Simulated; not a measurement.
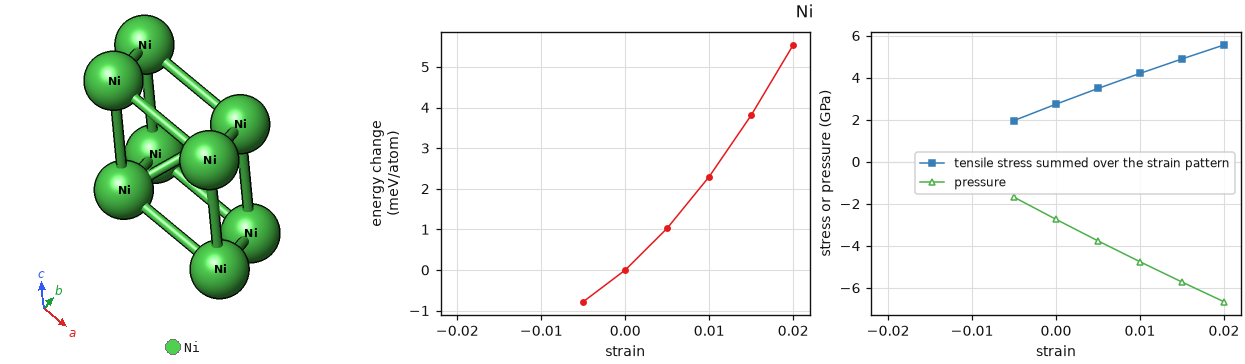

Plotted: energy change, tensile stress summed over the strain pattern and pressure against strain for Ni, space group Im-3m (No. 229). The cell is drawn beside the plot.

Structure:
```xyz
1
Lattice="-1.3837 1.3837 1.3837 1.3837 -1.3837 1.3837 1.3837 1.3837 -1.3837" Properties=species:S:1:pos:R:3 pbc="T T T"
Ni    0.0000    0.0000    0.0000
```

How it was computed, with an electronic-structure code: homogeneous strain of a crystal along one Voigt pattern with engineering shear, fractional coordinates fixed, by plane-wave density functional theory with PAW datasets, free energies less that of the undisturbed cell, pressure positive in compression; scalar-relativistic. Level: PBEsol, collinear spin.

wave cutoff 420 eV; k mesh 24×24×24; occupations Gaussian; smearing width 0.15 eV; k shift (0, 0, 0) (mesh steps); start as given; strain pattern (0, 0, 1, 0, 0, 0) (xx yy zz yz xz xy with engineering shear).

The points at strain −0.020, −0.015 and −0.010 are left out of the plot. What values does the calculation give there?

| strain | energy change (meV/atom) | tensile stress summed over the strain pattern (GPa) | pressure (GPa) |
| --- | --- | --- | --- |
| −0.020 | −1.50 | −0.573 | 1.667 |
| −0.015 | −1.54 | 0.308 | 0.517 |
| −0.010 | −1.30 | 1.152 | −0.601 |

Limits of the calculation: reference crystal is not relaxed; state may not be the lowest.

Run times: 9 of the runs behind this (PBEsol single point) needed 21 to 47 s of wall time each (median 43 s), on one thread of Intel Xeon Platinum 8259CL (Skylake/Cascade Lake) or Intel Xeon at 2.7 GHz. Launch command: `dft run input.yaml --threads 1 --pin off --max-ram 2560MiB --backend cpu --events-out ev --progress --plain --runs-dir out`. The hosts were shared, and the program was a development build.
